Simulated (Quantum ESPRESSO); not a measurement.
System: AlCu (space group Pm-3m).

Computed with Quantum ESPRESSO 7.5: plane-wave DFT, no spin polarisation; energies at scaled volumes of the given cell, shape and fractions fixed, counted from the fit's minimum, third-order Birch-Murnaghan fit. All runs: no spin polarisation.

occupations Fermi–Dirac; smearing width 0.05 eV.

Settings that differ: r2SCAN: density cutoff 4790 eV, wave cutoff 1200 eV, k mesh 7×7×7, potentials SG15-PBE-1.2; PBEsol: density cutoff 6100 eV, wave cutoff 762 eV, k mesh 9×9×9, potentials GBRV-1.5-PBEsol.

Predict the pressure against volume, with one curve for each functional. The cases: r2SCAN; PBEsol.

The fitted equilibrium volumes, smallest first, are PBEsol 12.945, r2SCAN 13.136 Å³/atom. The fitted bulk moduli, smallest first, are r2SCAN 125.2, PBEsol 126.6 GPa. For r2SCAN, the pressure falls from 4.96 GPa at volume 12.66 Å³/atom to −8.64 GPa at 14.27 Å³/atom, and changes sign near 13.13 Å³/atom. For PBEsol, the pressure falls from 2.74 GPa at volume 12.66 Å³/atom to −10.00 GPa at 14.27 Å³/atom, and changes sign near 12.92 Å³/atom.

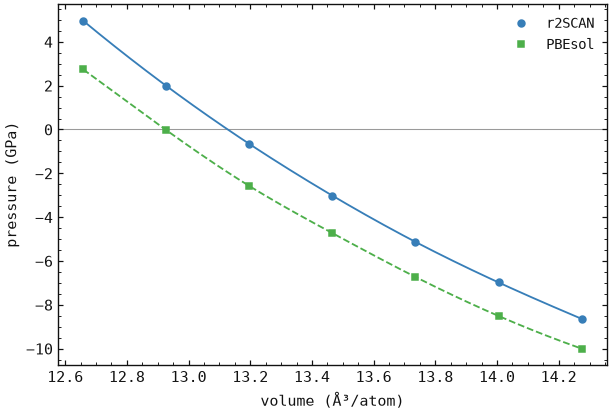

Note: coarse mesh (r2SCAN); potentials made for another functional (r2SCAN).

Wall time of the runs with 2 atoms in the input: PBEsol single point (7 runs), 14 to 26 s each; PBEsol equation of state, 2.2 min; r2SCAN single point (7 runs), 3.4 to 4.8 min each; r2SCAN equation of state, 29 min. They ran on 2 MPI ranks of Intel Xeon Platinum 8259CL (Skylake/Cascade Lake). Each time covers all that its run computed. The hosts were shared, so the times are rough.
